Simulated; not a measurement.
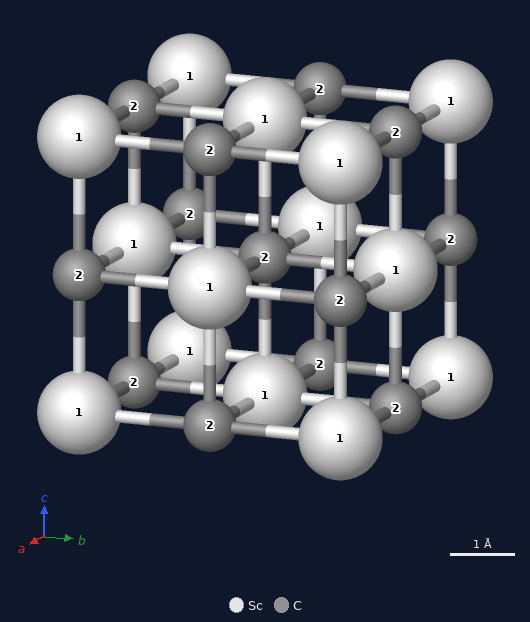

*The input geometry (ball-and-stick view of the cell 4 times as large as that of the calculation, set on its symmetry axes, seen slightly off an axis; atoms are numbered from 1 in the order of the input).*

Near neighbours in the crystal (not all of them lie inside the picture): Sc has 6 C at 2.23 Å; C has 6 Sc at 2.23 Å.

**Geometry relaxation of ScC (part 1 of 2)**

- system: ScC (Fm-3m, 2 atoms in the cell)
- method: DFT PBE, scalar-relativistic, plane waves, PAW, no spin polarisation

The structure was made by swapping elements on the sites of another compound; it need not be a known phase. It belongs to a series of runs on one base structure; here: Ti -> Sc on all its sites, cell and atoms relaxed. Figures and captions count atoms from 1; the log counts them from 0 in places.

**The input**
```yaml
crystal:
  lattice:
    - [0.0, 2.2267792807, 2.2267792807]
    - [2.2267792807, 0.0, 2.2267792807]
    - [2.2267792807, 2.2267792807, 0.0]
  atoms:
    - { symbol: Sc, position: [0.0, 0.0, 0.0] }
    - { symbol: C, position: [0.5, 0.5, 0.5] }
basis:
  ecutwfc: 420
kpoints:
  mp_grid: { grid: [8, 8, 8] }
hamiltonian:
  xc: pbe
scf:
  occupations: { method: gaussian, width: 0.1 }
output:
  forces: true
  stress: true
  eigenvalues: true
relax:
  adjacent_minimum: "off"
  f_tol: 0.05
  max_steps: 60
  cell: { stress_tol: 0.5 }
```

Hardware: 1 thread of Intel Xeon (Emerald Rapids), 32 GiB of memory available, shared host.

Launched with:
```bash
dft run input.yaml --threads 1 --pin off --max-ram 2560MiB --backend cpu --events-out ev --progress --plain --runs-dir out
```

**Output**
```
Engine: dft, x86_64-unknown-linux-gnu
Pseudopotentials: kind: paw
Pseudopotential: Sc, paw, valence charge 11, recommended cutoff 420 eV (normal), Sc.paw
Pseudopotential: C, paw, valence charge 4, recommended cutoff 420 eV (normal), C.paw
Functional definition: PBE
  parameter kappa = 0.804
  parameter beta = 0.06672455060314922
  exchange = pbe_x(kappa = kappa, mu = beta*pi^2/3)
  correlation = pbe_c(beta = beta)
Crystal: 2 atoms, lattice volume = 22.083 Å³
Basis set: ecut = 420 eV, 411 PW (Γ), exchange–correlation on 48×48×48 points (8 copies of the dense FFT grid, shifted against one another)
Bands: 12, of which v1, the nominal top of the filled ones, is band 8 counted from 1 (7 counted from 0)
Symmetry: 48 space group operations
Space group: Fm-3m (ITA 225), of the structure as read, at distance tolerance 2.8e-5 Å
k-points: 29 of 512
Non-local potential: Sc, projectors of the file, l = 0: 3, l = 1: 2, l = 2: 3, l = 3: 1
Non-local potential: C, projectors of the file, l = 0: 2, l = 1: 2, l = 2: 1
PAW form: soft (Blöchl's): semilocal exchange-correlation on the pseudo side does not see the compensation charge
PAW one-centre angular grid: Sc, 590 points (default); XC on 64 Gauss nodes
PAW one-centre angular grid: C, 110 points (default); XC on 64 Gauss nodes
Initial density: superposition of atomic densities (neutral atoms: chi_scale 0, normalization atom), corrected by the library's trained network
Initial wavefunctions: pseudopotential atomic-orbital guess
Functional: x = pbe(κ = 0.804, μ = 0.2195149727645171), c = pbe(β = 0.06672455060314922)
SCF iter   1: F=—  HF=-2386.734744 eV  |F-HF|=—  |Δ(HF+E_count)|=         —  Δρ=1.29e-3  dr2=1.18e-4  ethr=1.77e-3  ⟨swp⟩=4.2  Hψ=1697  notcnv=0
preconditioner: auto → none  [metal: Δε(μ)=0.016 eV  Ē_g=18.995 eV  σ=0.100 eV  W_gap=0.09  n_scr=8 (ndim 8)  ℏωp=28.5 eV  f_vac=0.000  D(μ)=2.80/eV (n_scr^D=50)  sad-step TF]
SCF iter   2: F=—  HF=-2386.734105 eV  |F-HF|=—  |Δ(HF+E_count)|=   6.38e-4  Δρ=7.81e-4  dr2=4.51e-5  ethr=7.85e-7  ⟨swp⟩=2.3  Hψ=720  notcnv=0
SCF iter   3: F=—  HF=-2386.734181 eV  |F-HF|=—  |Δ(HF+E_count)|=   7.57e-5  Δρ=1.76e-4  dr2=7.93e-6  ethr=3.01e-7  ⟨swp⟩=2.7  Hψ=508  notcnv=0
SCF iter   4: F=—  HF=-2386.734180 eV  |F-HF|=—  |Δ(HF+E_count)|=   1.35e-6  Δρ=9.34e-5  dr2=2.22e-6  ethr=5.29e-8  ⟨swp⟩=1.3  Hψ=346  notcnv=0
iter 5 did not close the SCF: its close was put off for the readings that it lacked (scf_convergence_deferred on its scf_iter line)
SCF iter   5: F=-2386.734179 eV  HF=-2386.734179 eV  |F-HF|=3.63e-8  |Δ(HF+E_count)|=   5.08e-7  Δρ=1.52e-5  dr2=3.84e-8  ethr=1.48e-8  ⟨swp⟩=3.0  Hψ=548  notcnv=0
SCF iter   6: F=-2386.734179 eV  HF=-2386.734179 eV  |F-HF|=5.35e-9  |Δ(HF+E_count)|=   1.09e-8  Δρ=5.48e-6  dr2=6.32e-9  ethr=2.56e-10  ⟨swp⟩=2.1  Hψ=1152  notcnv=0
SCF 1 converged in 6 iterations: F = -2386.734179 eV  dr2 = 6.32e-9
  greatest PAW one-centre occupation: 0.998 electrons in one spin orbital (limit 2), on the Sc atom at site 0 (counted from 0), in its partial waves of l = 0
relax step   1: F+E_penalty+E_count = -2386.73417926 eV  Δ(F+E_penalty+E_count) = +0.000e0 eV  max|allowed force component| = 2.169e-29 eV/Å  Δτ_max = 0.0000 Å  P = +30.942 GPa  Ω = 22.083 Å³  (6 SCF iters, dr2 threshold 1.00e-7 eV, accepted)
Crystal: 2 atoms, lattice volume = 25.438 Å³
Basis set: ecut = 420 eV, 531 PW (Γ), exchange–correlation on 48×48×48 points (8 copies of the dense FFT grid, shifted against one another)
Initial density: handed on by an earlier stage of this run
Initial wavefunctions: those handed on with the density
iter 1 solved again at ethr=5.92e-4 eV; its pass at ethr=3.10e-3 eV (dr2=8.87e-2 eV) is discarded
SCF iter   1: F=—  HF=-2387.053026 eV  |F-HF|=—  |Δ(HF+E_count)|=         —  Δρ=1.65e-2  dr2=8.86e-2  ethr=5.92e-4  ⟨swp⟩=1.0  Hψ=2651  notcnv=0
preconditioner: auto → none  [metal: Δε(μ)=0.024 eV  Ē_g=18.477 eV  σ=0.100 eV  W_gap=0.13  n_scr=8 (ndim 8)  ℏωp=26.5 eV  f_vac=0.000  D(μ)=2.66/eV (n_scr^D=26)]
SCF iter   2: F=—  HF=-2387.033222 eV  |F-HF|=—  |Δ(HF+E_count)|=   1.98e-2  Δρ=4.14e-3  dr2=6.07e-3  ethr=5.91e-4  ⟨swp⟩=2.0  Hψ=569  notcnv=0
SCF iter   3: F=—  HF=-2387.032170 eV  |F-HF|=—  |Δ(HF+E_count)|=   1.05e-3  Δρ=5.57e-4  dr2=5.63e-5  ethr=4.05e-5  ⟨swp⟩=2.0  Hψ=431  notcnv=0
SCF iter   4: F=—  HF=-2387.032199 eV  |F-HF|=—  |Δ(HF+E_count)|=   2.96e-5  Δρ=1.29e-4  dr2=1.63e-6  ethr=3.75e-7  ⟨swp⟩=2.8  Hψ=528  notcnv=0
iter 5 did not close the SCF: its close was put off for the readings that it lacked (scf_convergence_deferred on its scf_iter line)
SCF iter   5: F=-2387.032202 eV  HF=-2387.032202 eV  |F-HF|=2.29e-9  |Δ(HF+E_count)|=   2.66e-6  Δρ=5.86e-6  dr2=2.71e-9  ethr=1.09e-8  ⟨swp⟩=2.4  Hψ=477  notcnv=0
SCF iter   6: F=-2387.032202 eV  HF=-2387.032202 eV  |F-HF|=1.73e-11  |Δ(HF+E_count)|=   3.85e-9  Δρ=5.73e-7  dr2=3.44e-11  ethr=1.81e-11  ⟨swp⟩=1.7  Hψ=995  notcnv=0
SCF 2 converged in 6 iterations: F = -2387.032202 eV  dr2 = 3.44e-11
relax step   2: F+E_penalty+E_count = -2387.03220182 eV  Δ(F+E_penalty+E_count) = -2.980e-1 eV  max|allowed force component| = 1.367e-29 eV/Å  Δτ_max = 0.0000 Å  P = +1.129 GPa  Ω = 25.438 Å³  energy of the carried Pulay correction = -4.852e-3 eV  (6 SCF iters, dr2 threshold 2.00e-7 eV, accepted)
Crystal: 2 atoms, lattice volume = 25.585 Å³
iter 1 solved again at ethr=8.52e-7 eV; its pass at ethr=3.10e-3 eV (dr2=1.28e-4 eV) is discarded
SCF iter   1: F=—  HF=-2387.032643 eV  |F-HF|=—  |Δ(HF+E_count)|=         —  Δρ=6.04e-4  dr2=1.20e-4  ethr=8.52e-7  ⟨swp⟩=2.0  Hψ=2318  notcnv=0
preconditioner: auto → none  [metal: Δε(μ)=0.135 eV  Ē_g=18.449 eV  σ=0.100 eV  W_gap=0.48  n_scr=8 (ndim 8)  ℏωp=26.5 eV  f_vac=0.000  D(μ)=2.60/eV (n_scr^D=26)]
SCF iter   2: F=—  HF=-2387.032616 eV  |F-HF|=—  |Δ(HF+E_count)|=   2.62e-5  Δρ=1.47e-4  dr2=7.64e-6  ethr=8.01e-7  ⟨swp⟩=2.0  Hψ=426  notcnv=0
iter 3 did not close the SCF: its close was put off for the readings that it lacked (scf_convergence_deferred on its scf_iter line)
SCF iter   3: F=-2387.032615 eV  HF=-2387.032615 eV  |F-HF|=1.69e-8  |Δ(HF+E_count)|=   1.26e-6  Δρ=2.17e-5  dr2=7.56e-8  ethr=5.09e-8  ⟨swp⟩=2.0  Hψ=432  notcnv=0
iter 4 did not close the SCF: its close was put off for the readings that it lacked (scf_convergence_deferred on its scf_iter line)
SCF iter   4: F=-2387.032615 eV  HF=-2387.032615 eV  |F-HF|=3.35e-9  |Δ(HF+E_count)|=   4.32e-8  Δρ=5.04e-6  dr2=2.27e-9  ethr=5.04e-10  ⟨swp⟩=2.6  Hψ=514  notcnv=0
iter 5 did not close the SCF: its close was put off for the readings that it lacked (scf_convergence_deferred on its scf_iter line)
SCF iter   5: F=-2387.032615 eV  HF=-2387.032615 eV  |F-HF|=1.82e-12  |Δ(HF+E_count)|=   3.59e-9  Δρ=2.01e-7  dr2=2.41e-12  ethr=1.51e-11  ⟨swp⟩=2.5  Hψ=487  notcnv=0
SCF iter   6: F=-2387.032615 eV  HF=-2387.032615 eV  |F-HF|=4.55e-13  |Δ(HF+E_count)|=  3.64e-12  Δρ=2.68e-8  dr2=1.09e-13  ethr=1.00e-12  ⟨swp⟩=1.0  Hψ=812  notcnv=0
SCF 3 converged in 6 iterations: F = -2387.032615 eV  dr2 = 1.09e-13
relax step   3: F+E_penalty+E_count = -2387.03261520 eV  Δ(F+E_penalty+E_count) = -4.134e-4 eV  max|allowed force component| = 2.325e-30 eV/Å  Δτ_max = 0.0000 Å  P = +0.205 GPa  Ω = 25.585 Å³  energy of the carried Pulay correction = -5.050e-3 eV  (6 SCF iters, dr2 threshold 2.00e-7 eV, accepted)
Initial wavefunctions: pseudopotential atomic-orbital guess (no wavefunctions were taken with the density)
iter 1 solved again at ethr=3.14e-7 eV; its pass at ethr=3.10e-3 eV (dr2=4.71e-5 eV) is discarded
SCF iter   1: F=—  HF=-2387.041279 eV  |F-HF|=—  |Δ(HF+E_count)|=         —  Δρ=7.25e-4  dr2=3.27e-5  ethr=3.14e-7  ⟨swp⟩=2.0  Hψ=2368  notcnv=0
preconditioner: auto → none  [metal: Δε(μ)=0.134 eV  Ē_g=18.450 eV  σ=0.100 eV  W_gap=0.48  n_scr=8 (ndim 8)  ℏωp=26.5 eV  f_vac=0.000  D(μ)=2.60/eV (n_scr^D=26)]
SCF iter   2: F=—  HF=-2387.041314 eV  |F-HF|=—  |Δ(HF+E_count)|=   3.47e-5  Δρ=3.43e-4  dr2=4.22e-6  ethr=2.18e-7  ⟨swp⟩=2.0  Hψ=438  notcnv=0
SCF iter   3: F=—  HF=-2387.041325 eV  |F-HF|=—  |Δ(HF+E_count)|=   1.14e-5  Δρ=7.03e-5  dr2=1.81e-7  ethr=2.82e-8  ⟨swp⟩=2.0  Hψ=441  notcnv=0
SCF iter   4: F=—  HF=-2387.041328 eV  |F-HF|=—  |Δ(HF+E_count)|=   2.76e-6  Δρ=5.00e-6  dr2=1.93e-9  ethr=1.20e-9  ⟨swp⟩=2.0  Hψ=441  notcnv=0
iter 5 did not close the SCF: its close was put off for the readings that it lacked (scf_convergence_deferred on its scf_iter line)
SCF iter   5: F=-2387.041328 eV  HF=-2387.041328 eV  |F-HF|=9.50e-11  |Δ(HF+E_count)|=   2.19e-9  Δρ=9.41e-7  dr2=6.89e-11  ethr=1.28e-11  ⟨swp⟩=2.0  Hψ=554  notcnv=0
SCF iter   6: F=-2387.041328 eV  HF=-2387.041328 eV  |F-HF|=9.09e-13  |Δ(HF+E_count)|=  1.04e-10  Δρ=3.86e-8  dr2=1.29e-13  ethr=1.00e-12  ⟨swp⟩=1.2  Hψ=909  notcnv=0
SCF 4 converged in 6 iterations: F = -2387.041328 eV  dr2 = 1.29e-13
relax step   4: F+E_penalty+E_count = -2387.04132814 eV  Δ(F+E_penalty+E_count) = -8.713e-3 eV  max|allowed force component| = 3.714e-30 eV/Å  Δτ_max = 0.0000 Å  P = +0.575 GPa  Ω = 25.585 Å³  stress off target by 5.75e-1 GPa  SCF on the basis re-selected at this cell (its energy is not comparable with the rows above)  (6 SCF iters)
basis re-selected at this cell: Δ(F+E_penalty+E_count) = -8.713e-3 eV, ΔP = +0.371 GPa vs the last step (what re-selecting the basis moved, of the pressure what is left beyond the Pulay correction that the steps carried, after the strain that the cell walked since its last selection, with what the two solves' SCF thresholds leave and, on support functions, any second-order correction that the steps lacked; it is no measure of the basis error at this ecutwfc). This SCF's stress stands 5.75e-1 GPa from its target on what of the cell is left free (relax.cell.stress_tol is 5.00e-1 GPa) and its largest allowed force component is 3.71e-30 eV/Å (relax.f_tol is 5.00e-2 eV/Å): not within both, so this SCF does not close the relaxation
Crystal: 2 atoms, lattice volume = 25.678 Å³
iter 1 solved again at ethr=3.24e-7 eV; its pass at ethr=3.10e-3 eV (dr2=4.86e-5 eV) is discarded
SCF iter   1: F=—  HF=-2387.041393 eV  |F-HF|=—  |Δ(HF+E_count)|=         —  Δρ=3.69e-4  dr2=4.54e-5  ethr=3.24e-7  ⟨swp⟩=2.0  Hψ=2256  notcnv=0
preconditioner: auto → none  [metal: Δε(μ)=0.135 eV  Ē_g=18.437 eV  σ=0.100 eV  W_gap=0.48  n_scr=8 (ndim 8)  ℏωp=26.4 eV  f_vac=0.000  D(μ)=2.60/eV (n_scr^D=26)]
SCF iter   2: F=—  HF=-2387.041384 eV  |F-HF|=—  |Δ(HF+E_count)|=   9.38e-6  Δρ=8.82e-5  dr2=2.78e-6  ethr=3.03e-7  ⟨swp⟩=2.0  Hψ=427  notcnv=0
iter 3 did not close the SCF: its close was put off for the readings that it lacked (scf_convergence_deferred on its scf_iter line)
SCF iter   3: F=-2387.041384 eV  HF=-2387.041384 eV  |F-HF|=4.86e-9  |Δ(HF+E_count)|=   4.57e-7  Δρ=1.30e-5  dr2=2.83e-8  ethr=1.85e-8  ⟨swp⟩=2.0  Hψ=430  notcnv=0
iter 4 did not close the SCF: its close was put off for the readings that it lacked (scf_convergence_deferred on its scf_iter line)
SCF iter   4: F=-2387.041384 eV  HF=-2387.041384 eV  |F-HF|=1.16e-9  |Δ(HF+E_count)|=   1.43e-8  Δρ=2.97e-6  dr2=8.61e-10  ethr=1.88e-10  ⟨swp⟩=2.7  Hψ=513  notcnv=0
iter 5 did not close the SCF: its close was put off for the readings that it lacked (scf_convergence_deferred on its scf_iter line)
SCF iter   5: F=-2387.041384 eV  HF=-2387.041384 eV  |F-HF|=1.36e-12  |Δ(HF+E_count)|=   1.26e-9  Δρ=1.37e-7  dr2=1.56e-12  ethr=5.74e-12  ⟨swp⟩=2.2  Hψ=462  notcnv=0
SCF iter   6: F=-2387.041384 eV  HF=-2387.041384 eV  |F-HF|=0.00e0  |Δ(HF+E_count)|=  1.36e-12  Δρ=1.12e-8  dr2=1.42e-14  ethr=1.00e-12  ⟨swp⟩=1.0  Hψ=812  notcnv=0
SCF 5 converged in 6 iterations: F = -2387.041384 eV  dr2 = 1.42e-14
```

Time and hardware: the PBE cell relaxation behind this (2 atoms in its input) took 2.6 s (wall time) on one thread of Intel Xeon Platinum 8559C (Emerald Rapids). The machine was shared, and the program was a development build.
